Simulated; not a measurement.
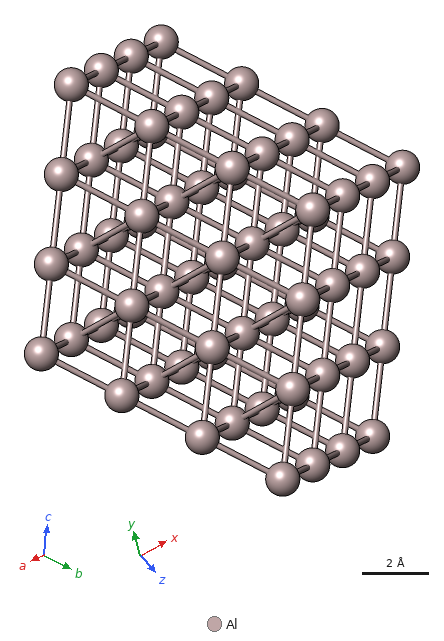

A scan of solid Al (Im-3m): the cell is strained along x and oppositely along y, with the atoms kept at their fractional coordinates. x, y and z are the Cartesian axes of the input. The picture shows the reference cell. Style: ball-and-stick. Shown: the cell of the calculation, repeated 3 × 3 × 3 with one cell outlined, slightly off an axis.

All numbers below come from an electronic-structure code, DFT PBEsol, scalar-relativistic, plane waves, PAW. Settings: plane-wave cutoff 420 eV; k-point mesh 26 × 26 × 26; occupations gaussian; smearing width 0.15 eV; no spin polarisation. Energies (free energies at the smearing named) are counted from the relaxed crystal.

```
Al
1.0
    -1.60644    1.60644    1.60644
     1.60644   -1.60644    1.60644
     1.60644    1.60644   -1.60644
Al
1
Direct
  0.00000 0.00000 0.00000
```

> What energies does the calculation give (the strain: −0.0600, −0.0450, −0.0300, −0.0150, 0.0000, 0.0075, 0.0150, 0.0225, 0.0300, 0.0375, 0.0450, 0.0525, 0.0600)?

```
 strain  E − E(ref) (meV/atom)
−0.0600                  −12.5
−0.0450                   −7.2
−0.0300                   −3.1
−0.0150                   −0.7
 0.0000                    0.0
 0.0075                   −0.2
 0.0150                   −0.7
 0.0225                   −1.7
 0.0300                   −3.1
 0.0375                   −4.9
 0.0450                   −7.2
 0.0525                   −9.8
 0.0600                  −12.5
```

Points that are alike by symmetry were computed once.

The lowest computed point lies at the strain −0.06 and 0.06 (by symmetry) (−12.5 meV/atom). A local maximum lies at 0.00 (0.0 meV/atom). The energy is still falling at the end of the range, so the minimum along this coordinate lies there or beyond. The curvature at zero strain, (1/V) d²E/dε², is about -61 GPa; it is C₁₁ + C₂₂ − 2C₁₂ with clamped ions, and its negative sign marks an elastic instability. The distortion takes the space group from Im-3m to Immm. At the strain −0.06 the cell of the drawing goes a 2.782 → 2.786 Å, b 2.782 → 2.786 Å, c 2.782 → 2.786 Å, α 109.5° → 114.4°, β 109.5° → 104.6°, γ 109.5° → 109.6°.

As a plot (hollow markers are points alike by symmetry):

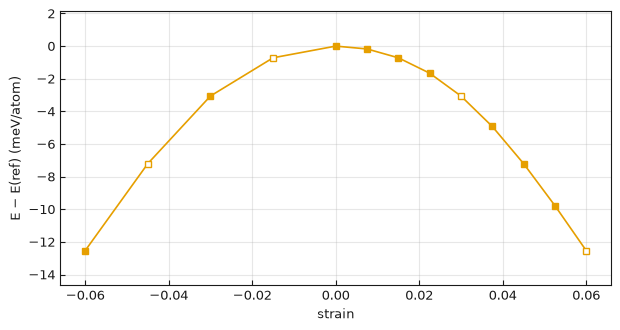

Time and hardware: 8 of the runs behind this (PBEsol single point) needed 1.9 to 15 s of wall time each (median 15 s), on 1 to 2 threads of Arm Neoverse V1 or Arm Neoverse V2. Launch command of the longest: `dft run input.yaml --threads 1 --pin off --max-ram 2560MiB --backend cpu --events-out ev --progress --plain --runs-dir out`. The hosts were shared, so the times are rough. The program was a development build.
